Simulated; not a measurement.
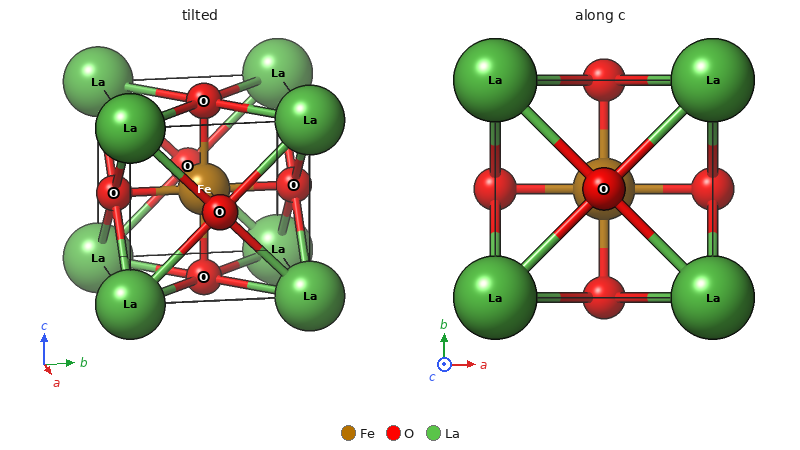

We look at a ball-and-stick model of the crystal slightly off an axis and along the c axis. One conventional unit cell is outlined, and atoms on its boundary appear in each equivalent place.

> Which compound is drawn?

LaFeO$_{3}$. The cell holds 1 La, 1 Fe, 3 O, counting shared atoms by their share.

> To which lattice type does it belong?

Primitive cubic.

> State the space group and its number.

Pm-3m (No. 221), with Fe on 1b, O on 3c and La on 1a.

> To which structure type does it belong?

Cubic perovskite.

The cell started as a structure as deposited in the Crystallography Open Database. Earlier steps of the study may have refined or changed the cell and positions. It was set up as input for a calculation with the program.

Timing: the run behind this (10 atoms in its input) was stopped at its time limit after 15 min of wall time on 4 threads of Arm Neoverse V1, with a peak memory of 1.5 GiB. The host was shared, and the program was a development build.
